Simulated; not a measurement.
# TaInS2: the cost of one run

Computed with an electronic-structure code (DFT PBE, scalar-relativistic, plane waves, PAW, unless a step's input says otherwise).

## (1) The starting structure

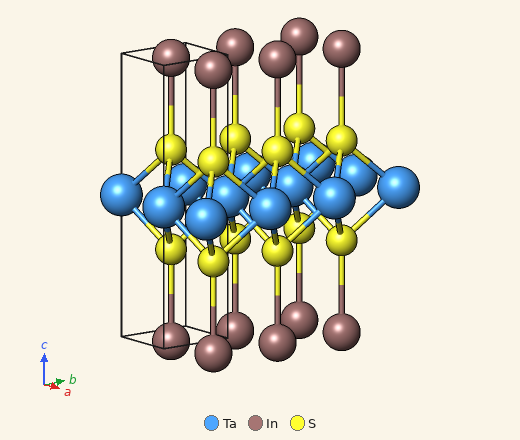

The starting structure, seen slightly off an axis (tantalum blue, indium brown, sulfur yellow). 2×3×1 cells are drawn. Atoms on the faces are drawn again on the opposite ones.

As a file:

```cif
data_structure
_symmetry_space_group_name_H-M 'P 1'
_symmetry_Int_Tables_number 1
_cell_length_a 3.3158
_cell_length_b 3.3158
_cell_length_c 8.8304
_cell_angle_alpha 90.000
_cell_angle_beta 90.000
_cell_angle_gamma 120.000
_cell_volume 84.08
loop_
_atom_site_label
_atom_site_type_symbol
_atom_site_fract_x
_atom_site_fract_y
_atom_site_fract_z
_atom_site_occupancy
Ta1 Ta 0.00000 0.00000 0.50000 1
In1 In 0.66667 0.33333 0.00000 1
S1 S 0.66667 0.33333 0.67589 1
S2 S 0.66667 0.33333 0.32411 1
```

The structure comes from the Materials Project (structure only).

## (2) Another functional, on a distorted cell: LDA

What differs from the listed cell: strain xx, yy, zz, yz, xz, xy = +1.5, +1.5, +1.5, +0.0, +0.0, +0.0 %.

Input file input.yaml:

```yaml
crystal:
  lattice:
    - [3.3670122455, 0.0, 0.0]
    - [-1.6835061227, 2.9159181395, 0.0]
    - [0.0, 0.0, 8.9669242494]
  atoms:
    - { symbol: Ta, position: [0.0, 0.0, 0.5] }
    - { symbol: In, position: [0.6666666667, 0.3333333333, 0.0] }
    - { symbol: S, position: [0.6666666667, 0.3333333333, 0.67589174] }
    - { symbol: S, position: [0.6666666667, 0.3333333333, 0.32410826] }
basis:
  ecutwfc: 420
kpoints:
  mp_grid: { grid: [15, 15, 6] }
hamiltonian:
  xc: lda
scf:
  occupations: { method: gaussian, width: 0.1 }
output:
  forces: true
  stress: true
  eigenvalues: true
  populations: true
```

Q: Estimate wall time and peak memory on 1 thread of an Arm CPU, shared host.

About 39 s, with a peak of 0.5 GiB.
